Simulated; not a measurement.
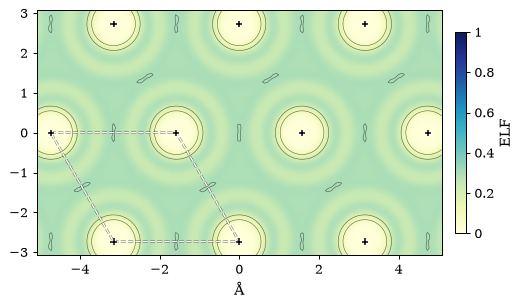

The electron localisation function on a plane through atoms (crosses mark nuclei in the plane).

These are results of an electronic-structure code, DFT PBE, scalar-relativistic, plane waves, PAW, not measurements.

Candidates:
A. In, a = 3.15 Å, b = 3.15 Å, c = 24.74 Å, α = 90.00°, β = 90.00°, γ = 120.00°. Space group R-3m; a structure from a database of computed crystals, not necessarily the ambient phase; changed on purpose from its base cell (strained and moved within a subgroup); not relaxed (largest force 0.4 eV/Å); computed pressure about 8 GPa in this cell; computed without spin polarisation.
B. ZrS, a = 3.53 Å, b = 3.53 Å, c = 6.85 Å, α = 90.00°, β = 90.00°, γ = 90.00°. Space group P4/nmm; changed on purpose from its base cell (strained and moved within a subgroup); not relaxed (largest force 1.3 eV/Å); computed pressure about −6 GPa in this cell.
C. NaMgAs, a = 4.30 Å, b = 4.30 Å, c = 6.73 Å, α = 90.00°, β = 90.00°, γ = 90.00°. Space group P4/nmm; changed on purpose from its base cell (strained, and its atoms moved where the space group lets them); not relaxed (largest force 1.1 eV/Å); computed pressure about 4 GPa in this cell.

**Which candidate gave the map?**

Candidate A: In on the (001) plane of the conventional cell, which holds In. In–In (3.15 Å): the ELF is about 0.30 at the midpoint; no shared electron pair shows on this line.

Run times: 3 timed runs behind this (PBE single point; inputs of 3 to 6 atoms) took 23 to 74 s of wall time each, on one thread (processor not recorded). Launch command: `dft run input.yaml --threads 1 --pin off --max-ram 1331MiB --backend cpu --events-out ev --progress --plain --runs-dir out`. The program was a development build.
